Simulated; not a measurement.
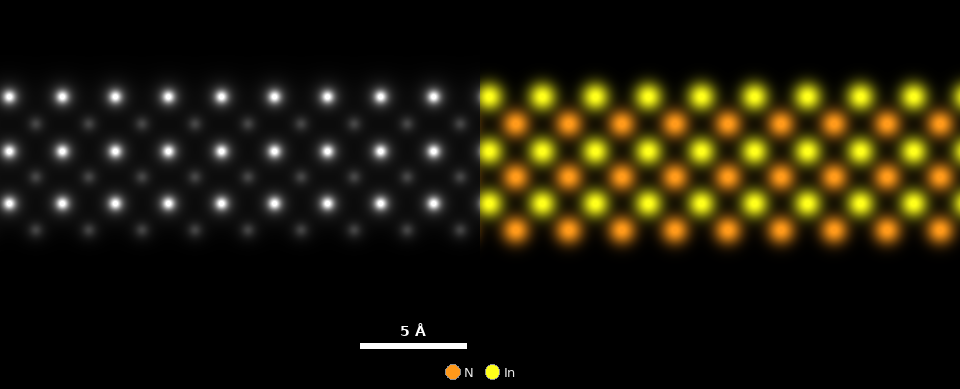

Cross-section of a (100) slab of InN (F-43m), seen along a direction in its plane, the normal pointing up. Computed as the sum of neutral-atom potentials (tabulated electron scattering factors, B = 0.8 Å²) projected along the beam and smoothed by 0.25 Å; brighter is more positive. Structure: the geometry relaxed in a fixed cell under constraints with the program, DFT PBE, scalar-relativistic, plane waves, PAW. The right panel is a simulated map of the elements in the same area (atoms counted along the beam, one colour per element).

How many atomic planes does the slab have, and what do they hold from top to bottom?

6 planes (atoms within 0.35 Å in height count as one plane):

```csv
plane,content,depth below the top plane (Å)
1,In,0.0
2,N,1.3
3,In,2.6
4,N,3.8
5,In,5.1
6,N,6.3
```

How thick is it, and how does it end on either side?

The outermost planes are 6.3 Å apart. The upper face ends in In and the lower in N, so the sequence of planes is different from the two sides.

Timing: a run of the PBE relaxation behind this (6 atoms in its input) needed 38 s on 2 threads of Arm Neoverse V2, with a peak memory of 0.56 GiB. The host was shared with other jobs. The program was a development build.
